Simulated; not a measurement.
## From CaNi3 to FeNi3

System: CaNi3 (Pm-3m, 4 atoms in the cell).
Method of run 1: DFT PBE, scalar-relativistic, plane waves, PAW, spin-polarised.
System of run 2: FeNi3 (Pm-3m, 4 atoms in the cell).

On run 1: The structure was made by swapping elements on the sites of another compound; it need not be a known phase. On run 2: The structure derives from a Materials Project entry. Text and figures count atoms from 1; the logs count them from 0 in places.

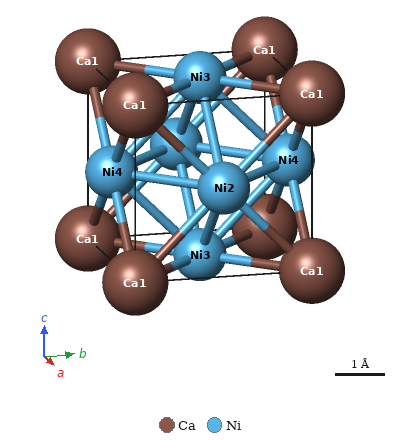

Fig. 1: The input geometry (ball-and-stick view of the cell of the calculation, seen slightly off an axis; atoms are numbered from 1 in the order of the input). Near neighbours in the crystal (not all of them lie inside the picture): Ca has 12 Ni at 2.65 Å; Ni has 4 Ca at 2.65 Å and 8 Ni at 2.65 Å.

**The input, run 1**
```yaml
crystal:
  lattice:
    - [3.7487629859, 0.0, 0.0]
    - [0.0, 3.7487629859, 0.0]
    - [0.0, 0.0, 3.7487629859]
  atoms:
    - { symbol: Ca, position: [0.0, 0.0, 0.0] }
    - { symbol: Ni, position: [0.0, 0.5, 0.5], spin: 2.0 }
    - { symbol: Ni, position: [0.5, 0.5, 0.0], spin: 2.0 }
    - { symbol: Ni, position: [0.5, 0.0, 0.5], spin: 2.0 }
basis:
  ecutwfc: 420
kpoints:
  mp_grid: { grid: [6, 6, 6] }
hamiltonian:
  xc: pbe
scf:
  occupations: { method: gaussian, width: 0.1 }
  lower_state_search: "off"
output:
  forces: true
  stress: true
  eigenvalues: true
  populations: true
magnetization:
  spin_polarized: true
```

Command:
```bash
dft run input.yaml --threads 1 --pin off --max-ram 2560MiB --backend cpu --events-out ev --progress --plain --runs-dir out
```

Hardware: 1 thread of Intel Xeon (Granite Rapids), 128 GiB of memory available, shared host.

**Output, shortened to warnings, some set-up lines, iterations and results (run 1)**
```
Basis set: ecut = 420 eV, 1021 PW (Γ), exchange–correlation on 54×54×54 points (8 copies of the dense FFT grid, shifted against one another)
Symmetry: 48 space group operations
k-points: 20 of 216
Initial density: superposition of atomic densities (chi_scale 0.1, normalization cell, long waves kept (reshape's long-wave potential 0.00 eV rms))
[...]
SCF iter   1: F=—  HF=-19334.584349 eV  |F-HF|=—  |Δ(HF+E_count)|=         —  Δρ=1.72e-1 (↑1.72e-1 ↓7.90e-2)  dr2=6.59e0  dr2_m=6.93e0  M=1.746 μB ∫|m|=3.101 μB  β_m=0.30  …
SCF iter   2: F=—  HF=-19333.924499 eV  |F-HF|=—  |Δ(HF+E_count)|=   6.60e-1  Δρ=1.63e-1 (↑1.10e-1 ↓1.63e-1)  dr2=1.07e0  dr2_m=8.90e0  M=1.611 μB ∫|m|=2.650 μB  β_m=0.30  …
SCF iter   3: F=—  HF=-19334.419111 eV  |F-HF|=—  |Δ(HF+E_count)|=   4.95e-1  Δρ=1.01e-1 (↑9.78e-2 ↓1.01e-1)  dr2=3.08e-1  dr2_m=4.69e0  M=1.611 μB ∫|m|=2.548 μB  β_m=0.63  …
SCF iter   4: F=—  HF=-19336.766821 eV  |F-HF|=—  |Δ(HF+E_count)|=    2.35e0  Δρ=1.60e-1 (↑4.54e-2 ↓1.60e-1)  dr2=1.29e1  dr2_m=1.73e0  M=0.564 μB ∫|m|=1.195 μB  β_m=0.23  …
SCF iter   5: F=—  HF=-19334.985729 eV  |F-HF|=—  |Δ(HF+E_count)|=    1.78e0  Δρ=4.88e-2 (↑4.88e-2 ↓4.43e-2)  dr2=8.99e-2  dr2_m=1.03e0  M=1.500 μB ∫|m|=2.083 μB  β_m=0.49  …
SCF iter   6: F=—  HF=-19335.146141 eV  |F-HF|=—  |Δ(HF+E_count)|=   1.60e-1  Δρ=1.58e-2 (↑7.78e-3 ↓1.58e-2)  dr2=3.23e-2  dr2_m=6.54e-2  M=1.090 μB ∫|m|=1.471 μB  β_m=0.53  …
SCF iter   7: F=—  HF=-19335.150008 eV  |F-HF|=—  |Δ(HF+E_count)|=   3.87e-3  Δρ=2.93e-3 (↑2.90e-3 ↓2.93e-3)  dr2=7.00e-3  dr2_m=3.31e-4  M=1.040 μB ∫|m|=1.327 μB  β_m=0.76  …
SCF iter   8: F=—  HF=-19335.152423 eV  |F-HF|=—  |Δ(HF+E_count)|=   2.41e-3  Δρ=2.04e-3 (↑2.04e-3 ↓8.90e-4)  dr2=2.24e-3  dr2_m=1.82e-4  M=1.046 μB ∫|m|=1.321 μB  β_m=0.84  …
SCF iter   9: F=—  HF=-19335.152294 eV  |F-HF|=—  |Δ(HF+E_count)|=   1.29e-4  Δρ=2.35e-4 (↑1.43e-4 ↓2.35e-4)  dr2=6.39e-5  dr2_m=2.77e-6  M=1.034 μB ∫|m|=1.292 μB  β_m=0.92  …
SCF iter  10: F=—  HF=-19335.152289 eV  |F-HF|=—  |Δ(HF+E_count)|=   4.25e-6  Δρ=1.87e-4 (↑9.24e-5 ↓1.87e-4)  dr2=3.41e-5  dr2_m=1.21e-6  M=1.035 μB ∫|m|=1.291 μB  β_m=0.96  …
SCF iter  11: F=—  HF=-19335.152286 eV  |F-HF|=—  |Δ(HF+E_count)|=   3.91e-6  Δρ=1.31e-5 (↑8.76e-6 ↓1.31e-5)  dr2=1.46e-7  dr2_m=7.75e-9  M=1.036 μB ∫|m|=1.290 μB  β_m=0.98  …
SCF iter  12: F=-19335.152286 eV  HF=-19335.152286 eV  |F-HF|=5.46e-11  |Δ(HF+E_count)|=   1.20e-8  Δρ=4.99e-6 (↑4.99e-6 ↓2.62e-6)  dr2=5.86e-9  dr2_m=5.21e-9  M=1.036 μB …
SCF iter  13: F=-19335.152286 eV  HF=-19335.152286 eV  |F-HF|=5.24e-10  |Δ(HF+E_count)|=   2.88e-9  Δρ=1.14e-6 (↑1.14e-6 ↓7.54e-7)  dr2=1.02e-9  dr2_m=9.78e-11  M=1.036 μB …
SCF 1 converged in 13 iterations: F = -19335.152286 eV  dr2 = 1.02e-9
SCF converged after 13 iterations
Magnetization: 1.0359 μB (32.5179 up, 31.4821 down)
Absolute magnetization: 1.2915 μB (∫|ρ↑−ρ↓|, with the PAW one-centre terms)
Spin contamination: 0.0159 ħ² per cell (⟨S²⟩ above its minimum at these occupations)
Per-site moments (μB) at R_I (Å): [(-0.027779406442923614, 1.0934449879612957), (0.38259415791210927, 1.0934449879612957), (0.38259415791210905, 1.0934449879612957), (0.38259415791210993, 1.0934449879612957)]
Free energy (F): -19335.152286 eV
Harris-Foulkes:  -19335.152286 eV  (|F-HF|=5.24e-10)
Internal energy: -19335.134204 eV  (E = F + TS)
E sigma→0 (E₀):  -19335.143245 eV
Entropy (-TS):   -0.018082 eV (-4.520 meV/atom)
Fermi energy:    15.107431 eV
--- Per-component energies (eV) ---
  E_band       = -1037.227010
  E_kinetic    = 1139.398475
  E_local      = -12165.929820  (includes V_loc(G=0)·N_el)
  E_nonlocal   = 1984.710119
  E_hartree    = 5085.643256
  E_xc         = -392.735217
  E_vxc        = -500.696682  (∫ρ·V_xc dr)
  E_paw        = -5761.400646  (= ΣΔE_a)
  E_vpaw       = -1665.992947  (= ΣTr[D̂ρ^β])
  E_aug_tail   = 0.001360  (compensation charges beyond the density's cutoff)
  E_ewald      = -9224.821732
  E_smearing   = -0.018082  (= −TS)
  E_closure    = 0.000000  (closes the sum)
  Σ components = -19335.152286   (vs F -19335.152286, Δ=0.00e0)
--- Forces (eV/Å), atoms counted from 1 ---
  atom   1  Ca    -0.00000000    -0.00000000     0.00000000
  atom   2  Ni     0.00000000     0.00000000     0.00000000
  atom   3  Ni     0.00000000     0.00000000     0.00000000
  atom   4  Ni    -0.00000000    -0.00000000     0.00000000
  max |Σ_I F_I| component: 6.10e-29 eV/Å
--- Stress (GPa, compression-positive) ---
        9.807150      -0.000000       0.000000
        0.000000       9.807150       0.000000
        0.000000       0.000000       9.807150
  P = ⅓ Tr σ = 9.8071 GPa (98.071 kbar)
--- Löwdin populations: 4 sites ---
  site symbol       q [e]    m [muB]
     0     Ca      8.7516     0.0099
     1     Ni     18.0376     0.3730
     2     Ni     18.0376     0.3730
     3     Ni     18.0376     0.3730
  spilling = 0.017742 (of n_electrons = 64.000000)
```

For run 2 the input was changed thus:
```diff
-    - [3.7487629859, 0.0, 0.0]
-    - [0.0, 3.7487629859, 0.0]
-    - [0.0, 0.0, 3.7487629859]
+    - [3.5104168167, 0.0, 0.0]
+    - [0.0, 3.5104168167, 0.0]
+    - [0.0, 0.0, 3.5104168167]
-    - { symbol: Ca, position: [0.0, 0.0, 0.0] }
+    - { symbol: Fe, position: [0.0, 0.0, 0.0], spin: 4.0 }
```

How does run 2 compare with run 1?

The total energies belong to different systems, so their difference says nothing on which is more stable or more accurate. The net moment of the cell goes from 1.04 to 4.87 μB. The pressure goes from 9.81 to 6.21 GPa. The volume per atom goes from 13.17 to 10.81 Å³. The SCF takes 14 iterations against 13. The plane waves at Γ go from 1021 to 847.

**Output, shortened to warnings, some set-up lines, iterations and results (run 2)**
```
Basis set: ecut = 420 eV, 847 PW (Γ), exchange–correlation on 48×48×48 points (8 copies of the dense FFT grid, shifted against one another)
Symmetry: 48 space group operations
k-points: 20 of 216
Initial density: superposition of atomic densities (chi_scale 0.1, normalization cell)
[...]
SCF iter   1: F=—  HF=-21999.354713 eV  |F-HF|=—  |Δ(HF+E_count)|=         —  Δρ=1.64e-1 (↑1.23e-1 ↓1.64e-1)  dr2=5.65e0  dr2_m=7.01e0  M=5.507 μB ∫|m|=5.932 μB  β_m=0.30  …
SCF iter   2: F=—  HF=-21999.325878 eV  |F-HF|=—  |Δ(HF+E_count)|=   2.88e-2  Δρ=1.20e-1 (↑1.20e-1 ↓1.03e-1)  dr2=2.19e0  dr2_m=4.27e0  M=5.634 μB ∫|m|=6.145 μB  β_m=0.30  …
SCF iter   3: F=—  HF=-21999.762208 eV  |F-HF|=—  |Δ(HF+E_count)|=   4.36e-1  Δρ=1.37e-1 (↑8.20e-2 ↓1.37e-1)  dr2=4.38e0  dr2_m=3.99e0  M=5.310 μB ∫|m|=5.825 μB  β_m=0.42  …
SCF iter   4: F=—  HF=-22000.371172 eV  |F-HF|=—  |Δ(HF+E_count)|=   6.09e-1  Δρ=1.39e-1 (↑7.31e-2 ↓1.39e-1)  dr2=1.19e1  dr2_m=1.80e0  M=5.269 μB ∫|m|=5.770 μB  β_m=0.23  …
SCF iter   5: F=—  HF=-21999.991108 eV  |F-HF|=—  |Δ(HF+E_count)|=   3.80e-1  Δρ=3.27e-2 (↑1.99e-2 ↓3.27e-2)  dr2=2.86e-1  dr2_m=2.29e-1  M=4.983 μB ∫|m|=5.520 μB  β_m=0.29  …
[... 5 lines ...]
SCF iter  11: F=—  HF=-22000.001838 eV  |F-HF|=—  |Δ(HF+E_count)|=   6.34e-6  Δρ=5.86e-5 (↑3.16e-5 ↓5.86e-5)  dr2=8.62e-7  dr2_m=5.41e-7  M=4.872 μB ∫|m|=5.356 μB  β_m=0.81  …
SCF iter  12: F=—  HF=-22000.001851 eV  |F-HF|=—  |Δ(HF+E_count)|=   1.32e-5  Δρ=6.20e-5 (↑3.34e-5 ↓6.20e-5)  dr2=2.80e-6  dr2_m=1.58e-7  M=4.872 μB ∫|m|=5.356 μB  β_m=0.81  …
SCF iter  13: F=—  HF=-22000.001851 eV  |F-HF|=—  |Δ(HF+E_count)|=   1.55e-7  Δρ=1.90e-5 (↑7.18e-6 ↓1.90e-5)  dr2=2.75e-7  dr2_m=1.99e-8  M=4.872 μB ∫|m|=5.357 μB  β_m=0.90  …
SCF iter  14: F=-22000.001851 eV  HF=-22000.001851 eV  |F-HF|=4.68e-9  |Δ(HF+E_count)|=   7.64e-9  Δρ=2.08e-6 (↑2.08e-6 ↓2.06e-6)  dr2=3.93e-9  dr2_m=1.04e-10  M=4.872 μB …
SCF 1 converged in 14 iterations: F = -22000.001851 eV  dr2 = 3.93e-9
SCF converged after 14 iterations
Magnetization: 4.8718 μB (37.4359 up, 32.5641 down)
Absolute magnetization: 5.3595 μB (∫|ρ↑−ρ↓|, with the PAW one-centre terms)
Spin contamination: 0.0958 ħ² per cell (⟨S²⟩ above its minimum at these occupations)
Per-site moments (μB) at R_I (Å): [(2.8877557975625616, 1.0239238085504438), (0.7115697756277651, 1.0239238085504438), (0.7115697756277641, 1.0239238085504438), (0.7115697756277638, 1.0239238085504438)]
Free energy (F): -22000.001851 eV
Harris-Foulkes:  -22000.001851 eV  (|F-HF|=4.68e-9)
Internal energy: -21999.989496 eV  (E = F + TS)
E sigma→0 (E₀):  -21999.995674 eV
Entropy (-TS):   -0.012355 eV (-3.089 meV/atom)
Fermi energy:    18.934194 eV
--- Per-component energies (eV) ---
  E_band       = -1039.618186
  E_kinetic    = 1196.745225
  E_local      = -12313.540545  (includes V_loc(G=0)·N_el)
  E_nonlocal   = 2124.870589
  E_hartree    = 5152.767807
  E_xc         = -373.138545
  E_vxc        = -481.000933  (∫ρ·V_xc dr)
  E_paw        = -6254.539107  (= ΣΔE_a)
  E_vpaw       = -1872.223429  (= ΣTr[D̂ρ^β])
  E_aug_tail   = 0.002534  (compensation charges beyond the density's cutoff)
  E_ewald      = -11533.157454
  E_smearing   = -0.012355  (= −TS)
  E_closure    = 0.000000  (closes the sum)
  Σ components = -22000.001851   (vs F -22000.001851, Δ=0.00e0)
--- Forces (eV/Å), atoms counted from 1 ---
  atom   1  Fe    -0.00000000     0.00000000     0.00000000
  atom   2  Ni     0.00000000    -0.00000000    -0.00000000
  atom   3  Ni    -0.00000000    -0.00000000    -0.00000000
  atom   4  Ni    -0.00000000    -0.00000000    -0.00000000
  max |Σ_I F_I| component: 4.84e-29 eV/Å
--- Stress (GPa, compression-positive) ---
        6.207316       0.000000       0.000000
       -0.000000       6.207316       0.000000
        0.000000       0.000000       6.207316
  P = ⅓ Tr σ = 6.2073 GPa (62.073 kbar)
--- Löwdin populations: 4 sites ---
  site symbol       q [e]    m [muB]
     0     Fe     15.7128     2.9314
     1     Ni     17.7936     0.7055
     2     Ni     17.7936     0.7055
     3     Ni     17.7936     0.7055
  spilling = 0.012947 (of n_electrons = 70.000000)
```

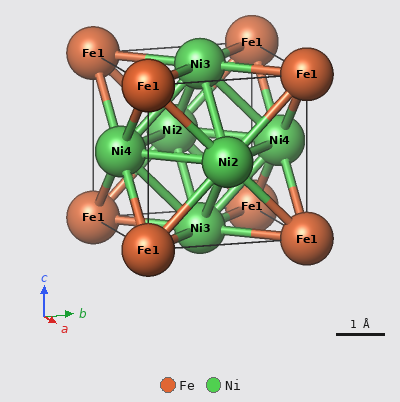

Fig. 2: The input structure of run 2 (ball-and-stick view of the cell of the calculation, seen slightly off an axis; atoms are numbered from 1 in the order of the input).

**The two runs side by side**

| quantity | run 1 | run 2 |
| --- | --- | --- |
| outcome | converged | converged |
| free energy per atom (eV) | −4833.7881 | −5500.0005 |
| energy per atom, smearing taken to zero (eV) | −4833.7858 | −5499.9989 |
| gap on the mesh (eV) | 0.00 | 0.00 |
| net moment of the cell (μB) | 1.04 | 4.87 |
| absolute moment of the cell (μB) | 1.29 | 5.36 |
| pressure (GPa) | 9.81 | 6.21 |
| volume per atom (Å³) | 13.17 | 10.81 |
| largest force (eV/Å) | 0.000 | 0.000 |
| SCF iterations | 13 | 14 |
| irreducible k-points | 20 | 20 |
| plane waves at Γ | 1021 | 847 |
| wall time (shared host) | 4.9 s | 3.8 s |

For run 1: The cell is under a pressure of 9.8 GPa at this level, so it is not at its volume of zero pressure. For run 2: The cell is under a pressure of 6.2 GPa at this level, so it is not at its volume of zero pressure.
